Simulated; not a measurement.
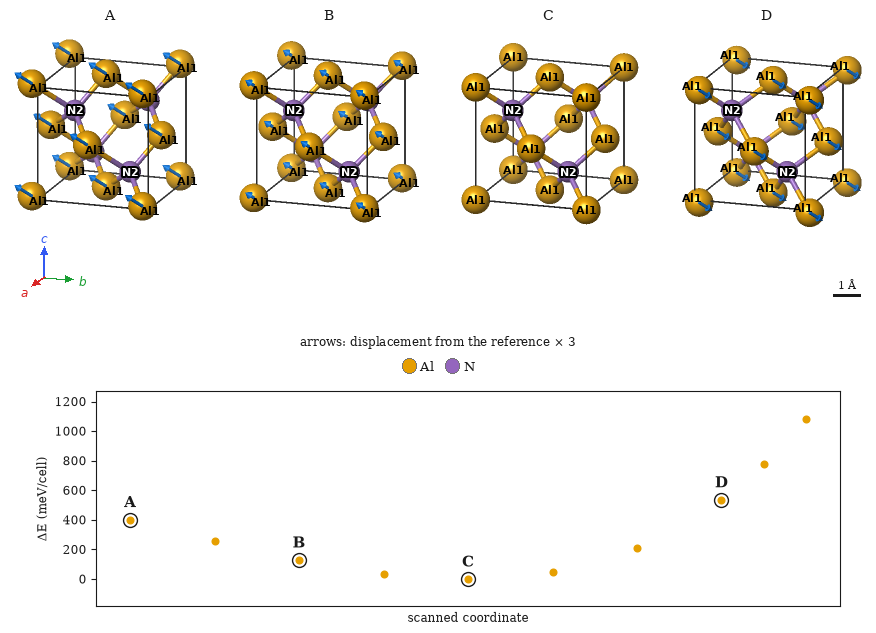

Frames of a one-coordinate scan of crystalline AlN (F-43m). The picture is a ball-and-stick view of the conventional cell (4 times the calculation's cell), seen slightly off an axis. Blue arrows: displacements from the reference. Lengths and directions refer to the drawn axes.

The calculation used an electronic-structure code, DFT PBE, scalar-relativistic, plane waves, PAW. Set-up: plane-wave cutoff 420 eV; k-point mesh 10 × 10 × 10; occupations gaussian; smearing width 0.05 eV; no spin polarisation. Energies (free energies at the smearing named) are counted from the cell as listed in its source, which wasn't relaxed.

Which coordinate changes from frame to frame?

The whole Al sublattice is shifted rigidly, towards the nearest copy of atom 2 (N) at 1.891 Å, all else fixed. In the frames the displacement is −0.30 Å (A), −0.15 Å (B), 0.00 Å (C), 0.225 Å (D). Of the computed points the lowest is at the displacement 0.00 Å, 0 meV/cell. At the ends of the scan the energy is 402 meV/cell (−0.30 Å) and 1085 meV/cell (0.30 Å). A fit over the points gives a curvature at zero of about 15 eV/Å² per cell. The well is lopsided: at ±0.3000 Å the energy is 2.7 times higher on the positive side. At the highest point the shortest interatomic distance is 1.59 Å, against 1.89 Å in the reference. The distortion takes the space group from F-43m to R3m.

Run times: 10 of the runs behind this (PBE single point; inputs of 2 atoms) took 0.73 to 1.1 s of wall time each (median 1 s), on one thread of Intel Xeon 6975P-C (Granite Rapids). Launch command: `dft run input.yaml --threads 1 --pin off --max-ram 2560MiB --backend cpu --events-out ev --progress --plain --runs-dir out`. The hosts were shared with other jobs. The program was a development build.
